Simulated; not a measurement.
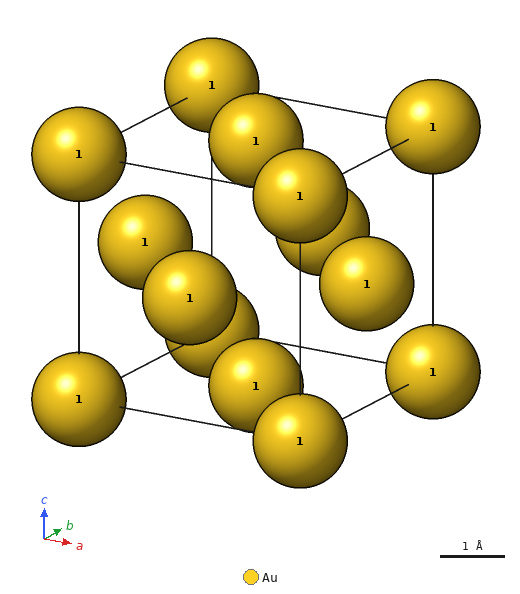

The starting point is a symmetric starting cell of Au. The picture is a spheres-only view of the conventional cell (4 times the calculation's cell), seen from a free direction. Lengths and directions refer to the drawn axes.

Method: DFT LDA, scalar-relativistic, plane waves, PAW. (plane-wave cutoff 420 eV; k-point mesh 18 × 18 × 18; occupations gaussian; smearing width 0.1 eV; no spin polarisation)

Change: All lengths are scaled by +2.3 % (volume +6.9 %), the atoms keeping their fractional coordinates. No relaxation follows. The starting cell wasn't computed here and needn't be at equilibrium, so the pressure needn't be due to the change alone.

Predict the response.

The pressure is −14.5 GPa (not all of it need come from the change, since the unchanged cell can be under pressure at this level too). All forces vanish by symmetry. Some distances before and after: Au–Au 2.893 → 2.958 Å. The space group stays Fm-3m (No. 225).

Drawn alike, the variant:

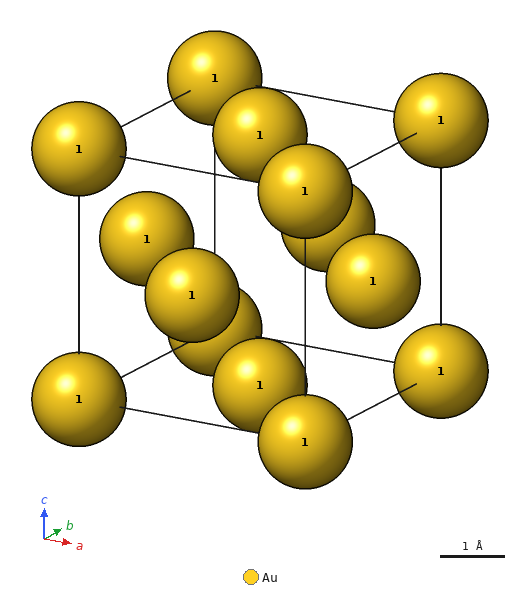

The LDA single point behind this took 3.8 s on one thread (processor not recorded). The program was a development build.
